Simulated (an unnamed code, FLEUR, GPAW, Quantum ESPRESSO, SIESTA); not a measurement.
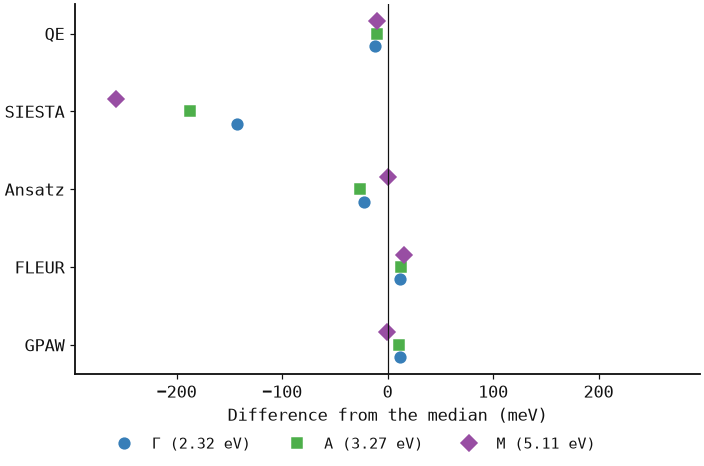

Direct gap at each named k point, for Al$_{2}$O$_{3}$, space group P-3m1 (No. 164), 5 atoms in the cell; a = 3.017 Å, c = 7.575 Å (hexagonal axes). Five programs ran PBE (no spin polarisation, no spin-orbit coupling) on the same cell and 10×10×4 k mesh. The plot shows each result less the median of the plane-wave and all-electron runs, which the legend gives.

Q: How well do the programs agree?

A: The plane-wave and all-electron programs (unnamed code, FLEUR, GPAW and Quantum ESPRESSO) agree within 40 meV at these points. SIESTA departs by up to −258 meV (at M).

```csv
program,kind,valence electrons,Γ (eV),A (eV),M (eV)
GPAW,plane waves,24,2.334,3.281,5.111
FLEUR,all-electron,–,2.334,3.283,5.127
unnamed code,plane waves,24,2.300,3.244,5.112
SIESTA,local basis,24,2.180,3.083,4.854
Quantum ESPRESSO,plane waves,24,2.311,3.260,5.101
```

Settings. GPAW PAW data sets (gpaw-data 1.2.1), 800 eV cutoff, Fermi-Dirac smearing of 0.05 eV (GPAW 26.7.0). all-electron, Fermi-Dirac smearing of 0.05 eV (FLEUR). Unnamed-code PAW, 420 eV cutoff, Fermi-Dirac smearing of 0.05 eV (unnamed code). PseudoDojo 0.4 standard (PBE files), DZP (energy shift 0.003 Ry) basis, Fermi-Dirac smearing of 0.05 eV (SIESTA 5.4.2). SSSP 1.3 efficiency PBE, 748 eV cutoff, Fermi-Dirac smearing of 0.05 eV (Quantum ESPRESSO).

LDA, GGA and most meta-GGA functionals understate gaps. The usual form of Al2O3 is corundum. SIESTA: the basis of atomic orbitals isn't converged, which shifts gaps and empty levels.

Wall times with 5 atoms in the input: PBE single point in the unnamed code, 3 s on 2 threads. The hosts were shared with other jobs. The unnamed code was a development build. Quantum ESPRESSO was version 7.5.
